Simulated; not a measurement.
Rh2O3

Input file:

```
crystal:
  lattice:
    - [2.5716102698, 1.4847198815, 4.6291646313]
    - [-2.5716102698, 1.4847198815, 4.6291646313]
    - [0.0, -2.969439763, 4.6291646313]
  atoms:
    - { symbol: Rh, position: [0.84918406, 0.84918406, 0.84918406] }
    - { symbol: Rh, position: [0.65081594, 0.65081594, 0.65081594] }
    - { symbol: Rh, position: [0.15081594, 0.15081594, 0.15081594] }
    - { symbol: Rh, position: [0.34918406, 0.34918406, 0.34918406] }
    - { symbol: O, position: [0.04986897, 0.45013103, 0.75] }
    - { symbol: O, position: [0.75, 0.04986897, 0.45013103] }
    - { symbol: O, position: [0.45013103, 0.75, 0.04986897] }
    - { symbol: O, position: [0.95013103, 0.54986897, 0.25] }
    - { symbol: O, position: [0.25, 0.95013103, 0.54986897] }
    - { symbol: O, position: [0.54986897, 0.25, 0.95013103] }
kpoints:
  mp_grid: { grid: [6, 6, 6] }
scf:
  occupations: { method: fermi_dirac, width: 0.01 }
hamiltonian:
  xc: r2scan
  pseudopotentials: { kind: paw }
output:
  forces: true
  stress: true
  populations: true
  efg: { quadrupole_moments_barn: { O: -0.02558 }, contact_densities: true }
  write_density: true
  write_potential: true
  elf: true
  volumetric_format: npy
relax:
  f_tol: 0.02
  max_steps: 60
```

Run with:

```sh
dft run input.yaml --threads 1 --pin off --max-ram 3072MiB --backend cpu --events-out ev --progress --plain --runs-dir out
```

Below, planes, directions and counts refer to the conventional cell (a = 5.14 Å, b = 5.14 Å, c = 13.89 Å, α = 90.00°, β = 90.00°, γ = 120.00°).

The fields are those of the relaxed geometry.

Space group R-3c; a structure from a database of computed crystals, not necessarily the ambient phase; computed without spin polarisation.

All numbers below come from DFT, r2SCAN, plane-wave PAW, default files, scalar-relativistic.

What will maps of the valence pseudo-density and electron localisation function show?

Answer. Rh–O (2.07 Å): ρ is about 0.66 e/Å³ halfway; the ELF peaks at about 0.85 in the valence shell of O, 0.6 Å from its nucleus, and is about 0.15 at the midpoint.

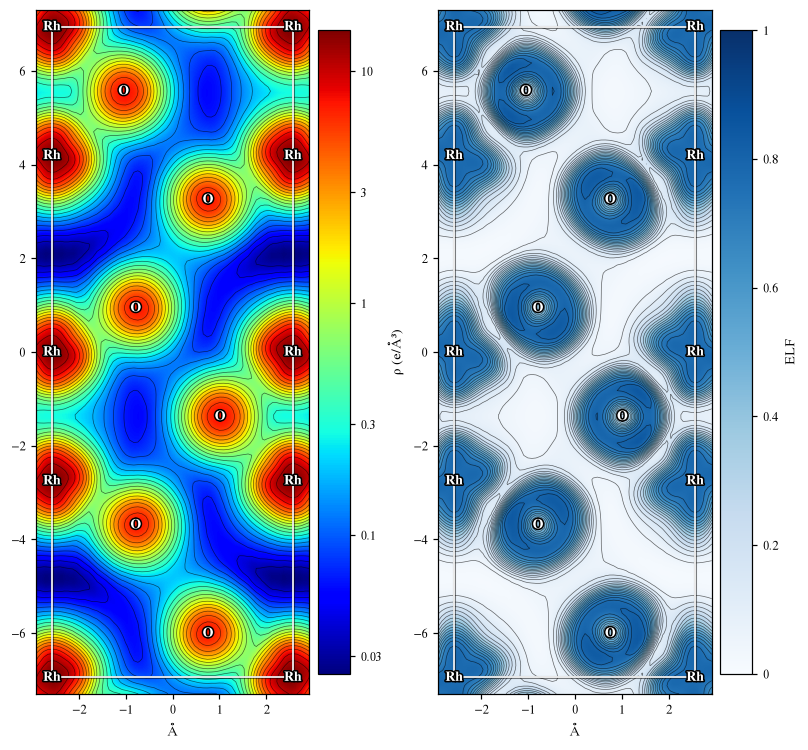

Computed valence pseudo-density and electron localisation function on the (010) plane of the conventional cell, in this order. 

In a PAW calculation such maps are meaningful between the atoms, not at the nuclei.

The run behind this (10 atoms in its input) took 73 s (wall time) on one thread of Arm Neoverse V2, with a peak memory of 0.98 GiB. The host was shared, so the time is rough. The program was a development build.
